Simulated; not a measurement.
# NiCl2: a changed input and its effect

System: NiCl2 (R-3m, 3 atoms in the cell).
Method of run 1: DFT, PBE, dispersion d3bj, plane waves, PAW, Ueff = 3 eV on Ni d, spin-polarised.

The structure derives from an entry of the Crystallography Open Database. Text and figures count atoms from 1; the logs count them from 0 in places.

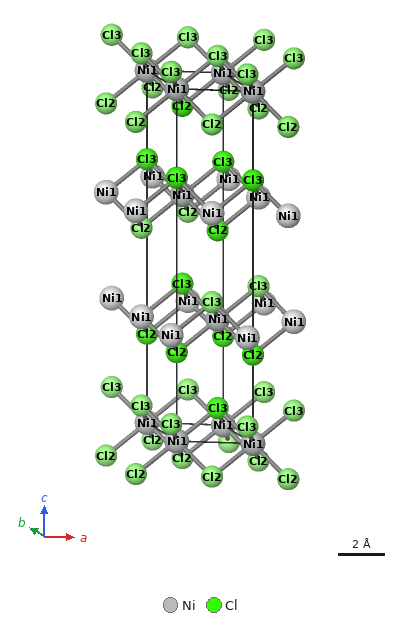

Figure 1. The input geometry (ball-and-stick view of the cell 3 times as large as that of the calculation, set on its symmetry axes, seen slightly off an axis; neighbours outside the cell are drawn fainter; atoms are numbered from 1 in the order of the input).

**Input, run 1**
```yaml
crystal:
  lattice:
    - [1.6803899592, 0.9701735953, 5.3221883414]
    - [-1.6803899592, 0.9701735953, 5.3221883414]
    - [0.0, -1.9403471906, 5.3221883414]
  atoms:
    - { symbol: Ni, position: [0.0, 0.0, 0.0], spin: 1.62 }
    - { symbol: Cl, position: [0.2523318462, 0.2523318462, 0.2523318462], spin: 0.23 }
    - { symbol: Cl, position: [0.7476681538, 0.7476681538, 0.7476681538], spin: 0.23 }
basis:
  ecutwfc: 420
kpoints:
  mp_grid: { grid: [9, 9, 9], shift: [0.5, 0.5, 0.5] }
hamiltonian:
  xc: pbe
  dispersion: d3bj
  hubbard: { sites: [{ species: Ni, l: d, u_eff: 3.0 }], double_counting: fll }
scf:
  occupations: { method: gaussian, width: 0.02 }
output:
  forces: true
  eigenvalues: true
  stress: true
magnetization:
  spin_polarized: true
relax:
  adjacent_minimum: "off"
  f_tol: 0.01
  max_steps: 30
  cell: { stress_tol: 0.1, fix: [volume] }
```

Launched with:
```bash
dft run input.yaml --threads 1 --pin off --max-ram 2560MiB --backend cpu --events-out ev --progress --plain --runs-dir out
```

Hardware: 1 thread of Arm Neoverse V1, 24 GiB of memory available, shared host.

**Output, shortened to warnings, some set-up lines, iterations and results (run 1)**
```
Basis set: ecut = 420 eV, 1031 PW (Γ), FFT grids on a1−a3, a2−a3, a3, exchange–correlation on 48×48×80 points (8 copies of the dense FFT grid, shifted against one another)
Symmetry: 12 space group operations
k-points: 85 of 729
Initial density: superposition of atomic densities (chi_scale 0.1, normalization cell, long waves kept (reshape's long-wave potential 0.17 eV rms))
[...]
SCF iter   1: F=—  HF=-8010.806238 eV  |F-HF|=—  |Δ(HF+E_count)|=         —  Δρ=2.73e-1 (↑8.53e-2 ↓2.73e-1)  dr2=6.48e1  dr2_m=4.49e0  M=0.691 μB ∫|m|=0.698 μB  β_m=0.30  …
SCF iter   2: F=—  HF=-8000.986855 eV  |F-HF|=—  |Δ(HF+E_count)|=    9.82e0  Δρ=4.50e-2 (↑2.61e-2 ↓4.50e-2)  dr2=4.92e0  dr2_m=1.48e-1  M=1.814 μB ∫|m|=1.823 μB  β_m=0.30  …
SCF iter   3: F=—  HF=-8000.219498 eV  |F-HF|=—  |Δ(HF+E_count)|=   7.67e-1  Δρ=3.66e-2 (↑2.16e-2 ↓3.66e-2)  dr2=2.20e0  dr2_m=1.84e-1  M=2.000 μB ∫|m|=2.016 μB  β_m=1.00  …
SCF iter   4: F=—  HF=-7999.930203 eV  |F-HF|=—  |Δ(HF+E_count)|=   2.89e-1  Δρ=2.60e-2 (↑1.31e-2 ↓2.60e-2)  dr2=3.08e-1  dr2_m=1.51e-1  M=2.000 μB ∫|m|=2.052 μB  β_m=0.30  …
SCF iter   5: F=—  HF=-8000.245546 eV  |F-HF|=—  |Δ(HF+E_count)|=   3.15e-1  Δρ=3.71e-2 (↑9.27e-3 ↓3.71e-2)  dr2=5.14e-1  dr2_m=2.29e-1  M=2.000 μB ∫|m|=2.056 μB  β_m=0.30  …
[... 41 lines ...]
SCF iter   5: F=—  HF=-8000.544137 eV  |F-HF|=—  |Δ(HF+E_count)|=   7.68e-9  Δρ=9.82e-7 (↑5.69e-7 ↓9.82e-7)  dr2=1.18e-10  dr2_m=2.06e-10  M=2.000 μB ∫|m|=2.045 μB  β_m=0.63  …
SCF iter   6: F=—  HF=-8000.544137 eV  |F-HF|=—  |Δ(HF+E_count)|=   1.46e-9  Δρ=6.78e-7 (↑2.17e-7 ↓6.78e-7)  dr2=1.26e-10  dr2_m=5.40e-11  M=2.000 μB ∫|m|=2.045 μB  β_m=0.73  …
SCF iter   7: F=-8000.544137 eV  HF=-8000.544137 eV  |F-HF|=3.64e-12  |Δ(HF+E_count)|=  1.86e-10  Δρ=2.21e-7 (↑9.49e-8 ↓2.21e-7)  dr2=1.40e-11  dr2_m=5.22e-12  M=2.000 μB …
SCF 4 converged in 7 iterations: F = -8000.544137 eV  dr2 = 1.40e-11
relax step   4: F+E_penalty+E_count = -8000.54413719 eV  Δ(F+E_penalty+E_count) = +8.783e-7 eV  max|allowed force component| = 1.170e-3 eV/Å  Δτ_max = 0.0000 Å  P = +6.240 …
basis re-selected at this cell: Δ(F+E_penalty+E_count) = +8.783e-7 eV, ΔP = +0.000 GPa vs the last step (what re-selecting the basis moved, of the pressure what is left beyond the Pulay correction that the steps carried, after the strain that the cell walked since its last selection, with what the …
SCF converged after 7 iterations
Magnetization: 2.0000 μB (17.0000 up, 15.0000 down)
Absolute magnetization: 2.0435 μB (∫|ρ↑−ρ↓|, with the PAW one-centre terms)
Spin contamination: 0.0026 ħ² per cell (⟨S²⟩ above its minimum at these occupations)
Per-site moments (μB) at R_I (Å): [(1.5414746825902632, 0.9715903518077076), (0.18020420014697128, 0.9715903518077078), (0.18020420014697122, 0.9715903518077076)]
Free energy (F): -8000.544137 eV
Harris-Foulkes:  -8000.544137 eV  (|F-HF|=3.64e-12)
Internal energy: -8000.544137 eV  (E = F + TS)
E sigma→0 (E₀):  -8000.544137 eV
Fermi energy:    7.889938 eV
--- Per-component energies (eV) ---
  E_band       = -479.538454
  E_kinetic    = 601.752497
  E_local      = -5778.376141  (includes V_loc(G=0)·N_el)
  E_nonlocal   = 698.948900
  E_hartree    = 2441.774119
  E_xc         = -297.721660
  E_vxc        = -351.711447  (∫ρ·V_xc dr)
  E_hubbard    = 0.621543  (on-site DFT+U / exact-exchange correction)
  E_vhub       = -11.427272  (the Hubbard potential's part of the band-sum identity)
  E_paw        = -2950.893715  (= ΣΔE_a)
  E_vpaw       = -522.273674  (= ΣTr[D̂ρ^β])
  E_aug_tail   = 0.000689  (compensation charges beyond the density's cutoff)
  E_ewald      = -2715.815233
  E_disp       = -0.835133  (pairwise vdW)
  E_smearing   = -0.000000  (= −TS)
  E_closure    = 0.000000  (closes the sum)
  Σ components = -8000.544137   (vs F -8000.544137, Δ=0.00e0)
--- Forces (eV/Å), atoms counted from 1 ---
  atom   1  Ni    -0.00000000     0.00000000     0.00000000
  atom   2  Cl     0.00000000     0.00000000    -0.00116988
  atom   3  Cl     0.00000000    -0.00000000     0.00116988
  max |Σ_I F_I| component: 2.17e-19 eV/Å
--- Stress (GPa, compression-positive) ---
        6.239493       0.000000       0.000000
        0.000000       6.239493       0.000000
        0.000000       0.000000       6.240901
  P = ⅓ Tr σ = 6.2400 GPa (62.400 kbar)
Occupation matrices written to [file]
--- Relaxed structure (3 steps of the walk, 3 accepted, 1 SCFs on fresh bases) ---
[...]
```

The input of run 2 differs as follows (lines with − go, lines with + come):
```diff
-  mp_grid: { grid: [9, 9, 9], shift: [0.5, 0.5, 0.5] }
+  mp_grid: { grid: [9, 9, 9] }
-  hubbard: { sites: [{ species: Ni, l: d, u_eff: 3.0 }], double_counting: fll }
+  populations: true
```

Predict how the results change.

The total energies belong to different models, so their difference says nothing on which is more stable or more accurate. The gap on the mesh goes from 1.81 to 0.85 eV. The pressure goes from 6.24 to 5.21 GPa.

**Output, shortened to warnings, some set-up lines, iterations and results (run 2)**
```
Basis set: ecut = 420 eV, 1031 PW (Γ), FFT grids on a1−a3, a2−a3, a3, exchange–correlation on 48×48×80 points (8 copies of the dense FFT grid, shifted against one another)
Symmetry: 12 space group operations
k-points: 85 of 729
Initial density: superposition of atomic densities (chi_scale 0.1, normalization cell, long waves kept (reshape's long-wave potential 0.17 eV rms))
[...]
SCF iter   1: F=—  HF=-8002.374199 eV  |F-HF|=—  |Δ(HF+E_count)|=         —  Δρ=1.58e-1 (↑7.84e-2 ↓1.58e-1)  dr2=2.96e1  dr2_m=8.40e-1  M=1.717 μB ∫|m|=1.717 μB  β_m=0.30  …
SCF iter   2: F=—  HF=-8001.548461 eV  |F-HF|=—  |Δ(HF+E_count)|=   8.26e-1  Δρ=4.77e-2 (↑2.85e-2 ↓4.77e-2)  dr2=5.94e0  dr2_m=1.33e-1  M=1.999 μB ∫|m|=2.005 μB  β_m=0.35  …
SCF iter   3: F=—  HF=-8000.789373 eV  |F-HF|=—  |Δ(HF+E_count)|=   7.59e-1  Δρ=2.89e-2 (↑1.20e-2 ↓2.89e-2)  dr2=1.98e-1  dr2_m=8.73e-2  M=2.000 μB ∫|m|=2.026 μB  β_m=0.40  …
SCF iter   4: F=—  HF=-8000.965949 eV  |F-HF|=—  |Δ(HF+E_count)|=         —  Δρ=2.00e-2 (↑5.82e-3 ↓2.00e-2)  dr2=5.00e-2  dr2_m=5.66e-2  M=2.000 μB ∫|m|=2.035 μB  β_m=0.40  …
SCF iter   5: F=—  HF=-8001.098045 eV  |F-HF|=—  |Δ(HF+E_count)|=   1.32e-1  Δρ=1.03e-2 (↑6.84e-3 ↓1.03e-2)  dr2=1.50e-2  dr2_m=2.48e-2  M=2.000 μB ∫|m|=2.040 μB  β_m=0.57  …
[... 34 lines ...]
SCF iter   6: F=—  HF=-8001.228619 eV  |F-HF|=—  |Δ(HF+E_count)|=   1.21e-9  Δρ=3.80e-7 (↑2.22e-7 ↓3.80e-7)  dr2=2.55e-11  dr2_m=3.57e-11  M=2.000 μB ∫|m|=2.054 μB  β_m=0.66  …
SCF iter   7: F=—  HF=-8001.228619 eV  |F-HF|=—  |Δ(HF+E_count)|=  2.73e-10  Δρ=5.51e-7 (↑3.36e-8 ↓5.51e-7)  dr2=1.46e-10  dr2_m=3.78e-11  M=2.000 μB ∫|m|=2.054 μB  β_m=0.83  …
SCF iter   8: F=-8001.228619 eV  HF=-8001.228619 eV  |F-HF|=1.82e-12  |Δ(HF+E_count)|=  1.55e-11  Δρ=8.55e-8 (↑1.30e-8 ↓8.55e-8)  dr2=2.70e-12  dr2_m=9.20e-13  M=2.000 μB …
SCF 4 converged in 8 iterations: F = -8001.228619 eV  dr2 = 2.70e-12
relax step   4: F+E_penalty+E_count = -8001.22861930 eV  Δ(F+E_penalty+E_count) = +4.371e-6 eV  max|allowed force component| = 5.129e-4 eV/Å  Δτ_max = 0.0000 Å  P = +5.208 …
basis re-selected at this cell: Δ(F+E_penalty+E_count) = +4.371e-6 eV, ΔP = -0.000 GPa vs the last step (what re-selecting the basis moved, of the pressure what is left beyond the Pulay correction that the steps carried, after the strain that the cell walked since its last selection, with what the …
SCF converged after 8 iterations
Magnetization: 2.0000 μB (17.0000 up, 15.0000 down)
Absolute magnetization: 2.0536 μB (∫|ρ↑−ρ↓|, with the PAW one-centre terms)
Spin contamination: 0.0030 ħ² per cell (⟨S²⟩ above its minimum at these occupations)
Per-site moments (μB) at R_I (Å): [(1.4493155439349437, 0.9673841472948715), (0.21917130402373308, 0.9673841472948723), (0.21917130402373272, 0.9673841472948715)]
Free energy (F): -8001.228619 eV
Harris-Foulkes:  -8001.228619 eV  (|F-HF|=1.82e-12)
Internal energy: -8001.228619 eV  (E = F + TS)
E sigma→0 (E₀):  -8001.228619 eV
Fermi energy:    7.927759 eV
--- Per-component energies (eV) ---
  E_band       = -464.455632
  E_kinetic    = 602.766765
  E_local      = -5814.230299  (includes V_loc(G=0)·N_el)
  E_nonlocal   = 699.377844
  E_hartree    = 2461.755888
  E_xc         = -297.744680
  E_vxc        = -351.763798  (∫ρ·V_xc dr)
  E_paw        = -2951.745250  (= ΣΔE_a)
  E_vpaw       = -524.118457  (= ΣTr[D̂ρ^β])
  E_aug_tail   = 0.000688  (compensation charges beyond the density's cutoff)
  E_ewald      = -2700.575102
  E_disp       = -0.834473  (pairwise vdW)
  E_smearing   = -0.000000  (= −TS)
  E_closure    = 0.000000  (closes the sum)
  Σ components = -8001.228619   (vs F -8001.228619, Δ=0.00e0)
--- Forces (eV/Å), atoms counted from 1 ---
  atom   1  Ni     0.00000000     0.00000000    -0.00000000
  atom   2  Cl    -0.00000000     0.00000000    -0.00051287
  atom   3  Cl     0.00000000    -0.00000000     0.00051287
  max |Σ_I F_I| component: 2.10e-30 eV/Å
--- Stress (GPa, compression-positive) ---
        5.207358       0.000000       0.000000
        0.000000       5.207358       0.000000
        0.000000       0.000000       5.210632
  P = ⅓ Tr σ = 5.2084 GPa (52.084 kbar)
--- Relaxed structure (3 steps of the walk, 3 accepted, 1 SCFs on fresh bases) ---
  F+E_penalty+E_count = -8001.22861930 eV   max|allowed force component| = 5.129e-4 eV/Å   (the final SCF, on the basis selected at the relaxed cell)
  cell:  # Å, volume = 52.0596 Å³
[...]
```

**The two runs side by side**

| quantity | run 1 | run 2 |
| --- | --- | --- |
| outcome | converged | converged |
| free energy per atom (eV) | −2666.8480 | −2667.0762 |
| gap on the mesh (eV) | 1.81 | 0.85 |
| net moment of the cell (μB) | 2.00 | 2.00 |
| absolute moment of the cell (μB) | 2.04 | 2.05 |
| pressure (GPa) | 6.24 | 5.21 |
| largest force (eV/Å) | 0.001 | 0.001 |
| irreducible k-points | 85 | 85 |
| SCF iterations | – | 36 |
| wall time (shared host) | 63 s | 52 s |

For run 1: The cell is under a pressure of 6.2 GPa at this level, so it is not at its volume of zero pressure. For run 2: Semilocal DFT without U tends to delocalise the d electrons of such compounds and to underestimate the gap. The cell is under a pressure of 5.2 GPa at this level, so it is not at its volume of zero pressure.
